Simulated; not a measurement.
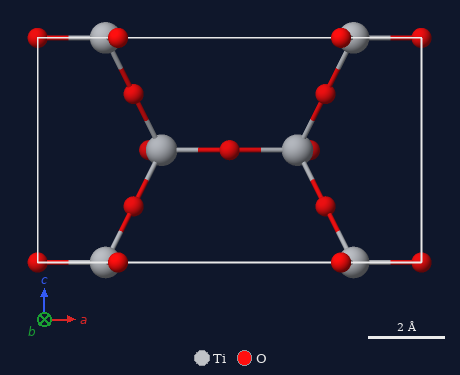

This is the input geometry for a relaxation of a crystal of TiO2 (a generated structure, set up in I4/mmm). A ball-and-stick model of the conventional cell (2 times the calculation's cell), seen along the b axis. Lengths and directions refer to the drawn axes.

Case: Si → Ti on all its sites, cell and atoms relaxed.

Level of theory: DFT PBE, scalar-relativistic, plane waves, PAW.

The input:
```yaml
crystal:
  lattice:
    - [-5.0525490198, 5.0525490198, 2.9567918799]
    - [5.0525490198, -5.0525490198, 2.9567918799]
    - [5.0525490198, 5.0525490198, -2.9567918799]
  atoms:
    - { symbol: Ti, position: [0.1769304027, 0.1769304027, 0.3538608054] }
    - { symbol: Ti, position: [0.8230695973, 0.1769304027, 0.0] }
    - { symbol: Ti, position: [0.1769304027, 0.8230695973, 0.0] }
    - { symbol: Ti, position: [0.8230695973, 0.8230695973, 0.6461391946] }
    - { symbol: O, position: [0.5, 0.5, 0.5] }
    - { symbol: O, position: [0.0, 0.5, 0.0] }
    - { symbol: O, position: [0.5, 0.0, 0.0] }
    - { symbol: O, position: [0.0, 0.0, 0.5] }
    - { symbol: O, position: [0.0, 0.2094528988, 0.2094528988] }
    - { symbol: O, position: [0.7905471012, 0.0, 0.7905471012] }
    - { symbol: O, position: [0.2094528988, 0.0, 0.2094528988] }
    - { symbol: O, position: [0.0, 0.7905471012, 0.7905471012] }
basis:
  ecutwfc: 420
kpoints:
  mp_grid: { grid: [6, 6, 6] }
hamiltonian:
  xc: pbe
scf:
  occupations: { method: gaussian, width: 0.02 }
output:
  forces: true
  stress: true
  eigenvalues: true
relax:
  adjacent_minimum: "off"
  f_tol: 0.01
  max_steps: 60
  cell: { stress_tol: 0.1 }
```

Run as
```bash
dft run input.yaml --threads 2 --pin off --max-ram 5120MiB --backend cpu --events-out ev --progress --plain --runs-dir out
```

What does the optimiser find from here?

The energy falls by 2.1 meV per atom in 4 accepted moves (7 points after the start). Largest force component: 0.19 eV/Å at the start, 0.0057 eV/Å at the end. The pressure goes from 0.64 to 0.05 GPa. The line search rejected the trial step at point 5 of the run, counted from 0. The SCF was repeated twice at an unchanged geometry on a basis and grid sized afresh for the cell, which shifted the energy by 0.6 meV per atom at most. The largest moves relative to the cell, 0.040 Å, are those of O9, O10, O11 and O12. O11 goes along −b. By element the largest moves are O 0.040 Å, Ti 0.005 Å. The volume changes by +1.2 %, with a = b 10.105 → 10.128 Å (+0.2 %), c 5.914 → 5.956 Å (+0.7 %). Among the contacts that change: Ti1–O5 1.810 → 1.817 Å. Bond angles that change, for instance: O10–Ti4–O12 110.8° → 108.1°, Ti2–O10–Ti4 159.2° → 161.9°. The space group stays I4/mmm (No. 139). The run took 2.5 min on 2 threads of Arm Neoverse V1 (shared host), peak memory 0.84 GiB.

History of the run:

```csv
step,"E − E(0), meV/atom","largest force component, eV/Å","pressure, GPa","volume, Å³/atom",note
0,0.00,0.1905,0.64,25.161,
1,-1.20,0.1137,0.17,25.343,
2,-1.50,0.0100,0.02,25.454,
3,-2.12,0.0100,0.07,25.454,"same geometry, new basis"
4,-2.12,0.0144,0.04,25.454,
5,-2.11,0.0339,0.06,25.454,rejected
6,-2.12,0.0057,0.05,25.454,
7,-2.12,0.0057,0.05,25.454,"same geometry, new basis"
```
